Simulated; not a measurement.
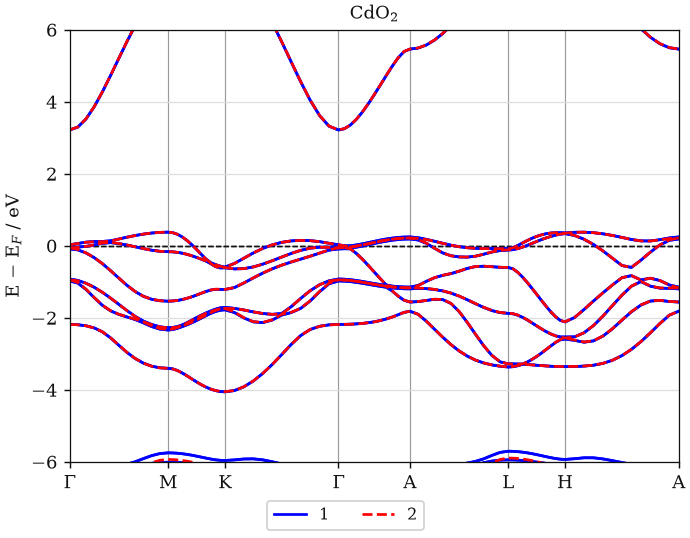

Band structures of CdI2-type CdO₂, space group P-3m1 (No. 164), 3 atoms in the cell (a = 3.476 Å, c = 4.148 Å (hexagonal axes)), by two methods on the same cell. Each is counted from its own Fermi level.

### Which curve is which? The methods: PBEsol, PBEsol+SOC.

1 is PBEsol+SOC; 2 is PBEsol. PBEsol+SOC gives a metal and PBEsol gives a metal. Spin-orbit coupling splits levels that are degenerate without it.

Settings. PBEsol+SOC: all-electron LAPW, relativistic spinors, spin-orbit coupling, no magnetisation, 7×7×5 k mesh, Fermi-Dirac smearing of 0.05 eV. PBEsol: all-electron LAPW, no spin polarisation, no spin-orbit coupling, 7×7×5 k mesh, Fermi-Dirac smearing of 0.05 eV.

The cell is at −10 GPa in PBEsol and −11 GPa in PBEsol+SOC. The cell comes from a database of computed structures, and whether it is the stable form of this composition wasn't checked.

Wall-clock times with 3 atoms in the input: PBEsol band structure, 6.4 s; PBEsol band structure with spin-orbit coupling, 39 s. They ran on 2 threads of Intel Xeon 6975P-C (Granite Rapids). This isn't a like-for-like benchmark. The hosts were shared with other jobs. The program was a development build.
